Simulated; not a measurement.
Input structure:

```yaml
crystal:
  lattice:
    - [3.54230, 0.00000, 0.00000]
    - [-1.77115, 3.06772, 0.00000]
    - [0.00000, 0.00000, 14.18000]
  atoms:
    - { symbol: Te, position: [0.33333, 0.66667, 0.62347] }
    - { symbol: Te, position: [0.66667, 0.33333, 0.12347] }
    - { symbol: Te, position: [0.66667, 0.33333, 0.37653] }
    - { symbol: Te, position: [0.33333, 0.66667, 0.87653] }
    - { symbol: Mo, position: [0.33333, 0.66667, 0.25000] }
    - { symbol: Mo, position: [0.66667, 0.33333, 0.75000] }
```

Summarise the structure in words.

Answer. The stoichiometry is Te$_{2}$Mo. It belongs to space group P6_3/mmc (No. 194) and has a primitive hexagonal lattice. Prototype: 2H molybdenite (MoS₂) type. One cell contains 4 Te, 2 Mo, 6 atoms in all. Te bonds to three Mo in a trigonal pyramidal arrangement at 2.72 Å. Mo bonds to six Te in a trigonal prismatic arrangement at 2.72 Å. The contacts within bonding distance build Te2Mo layers parallel to (001).

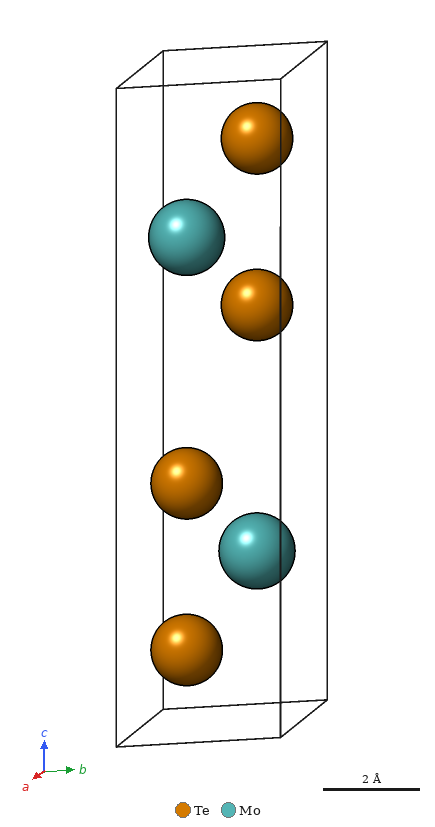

A spheres-only rendering, viewed slightly off an axis. The conventional unit cell is outlined; an atom on or near a face, edge or corner is repeated at each equivalent position. Colours: tellurium orange, molybdenum teal.

Its origin is a structure listed in the Materials Project. The structure drawn was relaxed with DFT, r2SCAN+rVV10, plane waves, PAW.

The r2SCAN+rVV10 relaxation behind this (6 atoms in its input) took 80 s of wall time on 2 threads of AMD EPYC 7R13 (Zen 3), with a peak memory of 1.3 GiB. Launch command: `dft run input.yaml --threads 2 --pin off --max-ram 20275MiB --backend cpu --events-out ev --progress --plain --runs-dir out`. The host was shared, so the time is rough. The program was a development build.
